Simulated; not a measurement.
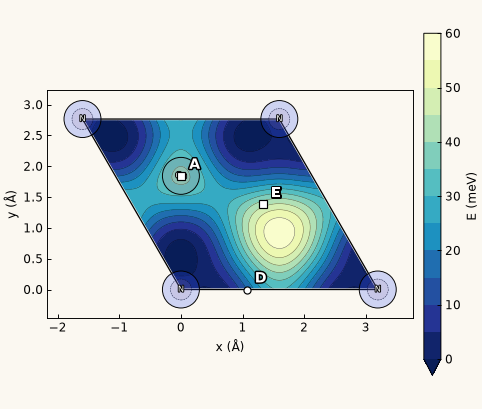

Au on a GaN(111) slab cut from the F-43m phase, its upper half relaxed before the scan (16 atoms of substrate and one adsorbate in a 2 × 2 cell). Au is moved over the surface cell at a fixed height above a rigid substrate; the origin of the map has the adsorbate above N9; the height is held at 2.50 Å. Places are given modulo a cell vector. The map is drawn in real space over the plane of the surface. Grid: 6 × 6 points; 10 points were computed and 26 follow by symmetry. Places are given in fractions of the 1 × 1 surface cell. Energies: meV, counted from the lowest grid point. At a fixed height the lowest place need not be the adsorption site. The calculation used an electronic-structure code, DFT PBE+D3(BJ), scalar-relativistic, plane waves, PAW. Settings: cutoff 420 eV, k-mesh 6×6×1, gaussian smearing 0.05 eV, spin-polarised.

Drawn: filled contours, labelled circles for the atoms of the top layer and small ones for the second layer, the outline of one cell of the plane, lettered points. Between grid points the surface is interpolated.

### Is E the lowest point of the computed grid?

No. E lies 43.0 meV above the lowest grid point, which is at (0/6, 1/6) of the cell vectors [nearest 1 N at 2.56 Å].

### What kind of point is each of A, D: minimum, saddle, maximum or slope?

A: maximum; D: on a slope. (In these two coordinates alone; a stationary point may lie a little off the grid point.)

### Rank the lettered points by energy, lowest first.

D (14.8 meV), A (36.1 meV), E (43.0 meV).

PAW datasets: the set soft_1.

Cost: the run behind this (17 atoms in its input) needed 35 min of wall time on 4 threads of Arm Neoverse N1. The command was `dft run input.yaml --threads 4 --pin off --max-ram 12288MiB --backend cpu --events-out ev --progress --plain --runs-dir out`. The host was shared with other jobs. The program was a development build.
